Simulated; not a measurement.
Read the following structure.

```
Cu O
1.0
     3.88456    0.00000    0.00000
     0.00000    3.88456    0.00000
     0.00000    0.00000    3.88456
Cu O
4 2
Direct
  0.25000 0.25000 0.25000
  0.25000 0.75000 0.75000
  0.75000 0.75000 0.25000
  0.75000 0.25000 0.75000
  0.00000 0.00000 0.00000
  0.50000 0.50000 0.50000
```

Question: What crystal do these data define?

Answer: Chemical formula Cu₂O. It is primitive cubic, space group Pn-3m (No. 224). Type of structure: cuprite (Cu₂O) type. The cell has 6 atoms, namely 4 Cu, 2 O. Each Cu has two O in a linear arrangement at 1.68 Å. About every O there are four Cu in a tetrahedral arrangement at 1.68 Å. Some metal-metal contacts may not be counted. The bonds build a three-dimensional framework.

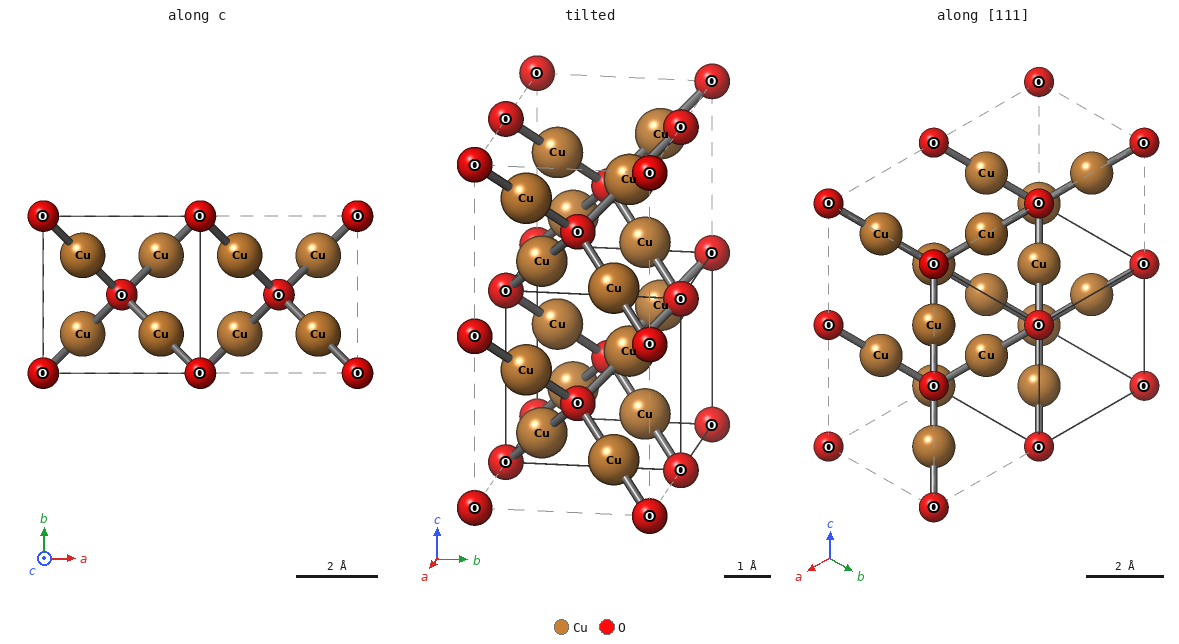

A ball-and-stick rendering, viewed along the c axis, slightly off an axis and along [111]. The structure is repeated 2×1×2 times; solid lines mark one conventional unit cell. Colours: copper orange, oxygen red.

The model was built from a structure as deposited in the Crystallography Open Database. The cell was then strained or its atoms displaced on purpose. It was the input of a calculation with the program.

At this level of theory the run's own cell isn't at rest (compressed, at 59 GPa), so its distances can differ from those at equilibrium, the more so the softer the solid.

Run time: the PBEsol single point behind this (6 atoms in its input) took 3.2 s of wall time on 2 threads of Arm Neoverse V1, with a peak memory of 0.38 GiB. The command was `dft run input.yaml --threads 2 --pin off --max-ram 5120MiB --backend cpu --events-out ev --progress --plain --runs-dir out`. The host was shared, and the program was a development build.
